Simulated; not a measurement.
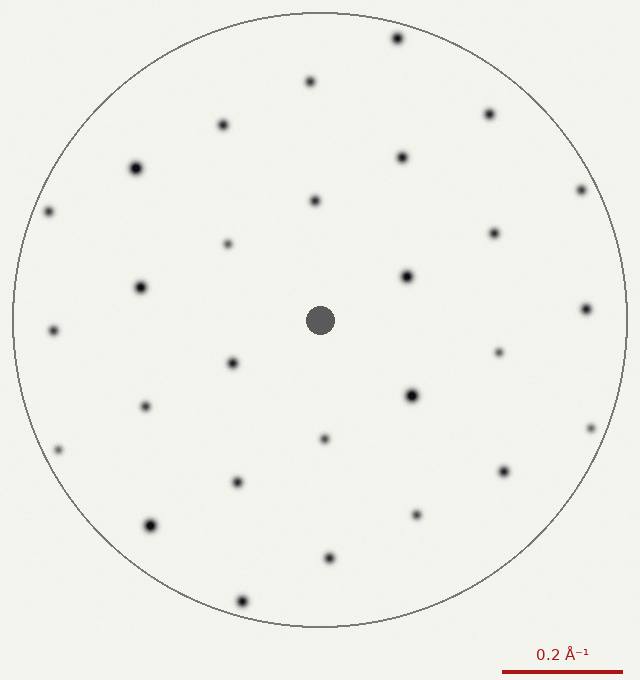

Simulated LEED pattern at 60 eV and normal incidence, from the upper face of a slab model. Spot positions follow from the surface net; brightness is a rough single-scattering estimate from the outer layers, good only for telling present from absent.

What surface net do the spots show?

Answer. The spots form a centred rectangular reciprocal net with shortest vectors 0.164 and 0.200 Å⁻¹ at 65.9°. The primitive real-space mesh has edges 5.47 and 6.70 Å at 65.9° (or its supplement) and area 33.5 Å².

The slab has composition Al10P9 (19 atoms a cell, 10.1 Å thick). Structure: coordinates from a relaxation in a fixed cell with DFT PBEsol, scalar-relativistic, plane waves, PAW.

```xyz
19
Lattice="5.4703 0.0000 0.0000 -2.7352 6.1160 0.0000 0.0000 0.0000 26.0089" Properties=species:S:1:pos:R:3 pbc="T T T"
Al    3.4210    2.7321    8.2498
P     4.0752    0.5036    7.9386
Al   -0.1101    4.8841    8.7768
P     1.3012    3.0283    9.2791
Al   -0.0954    1.1119    9.8261
P    -1.4650    5.4872   10.6221
Al    2.6191    3.6526   11.1906
P     4.0547    1.8262   11.7214
Al    2.6607    0.0343   12.4147
P     1.2552    4.2814   13.0054
Al   -0.0742    2.4117   13.5928
P     1.3197    0.6200   14.2875
Al    2.6191    4.9102   14.8199
P     4.0062    3.0751   15.3866
Al    2.6401    1.3349   16.1812
P     1.3008    5.5343   16.7339
Al   -0.1060    3.6742   17.2292
P     1.3445    1.9440   18.0717
Al   -2.0476    5.8328   17.7567
```

Which atoms form the outermost layer?

Answer. The highest atoms of the upper face (within 0.6 Å of the top) are Al, P; the spot positions alone do not show this.

Timing: the PBEsol relaxation behind this (19 atoms in its input) took 9.8 min on 2 threads (processor not recorded). The program was a development build.
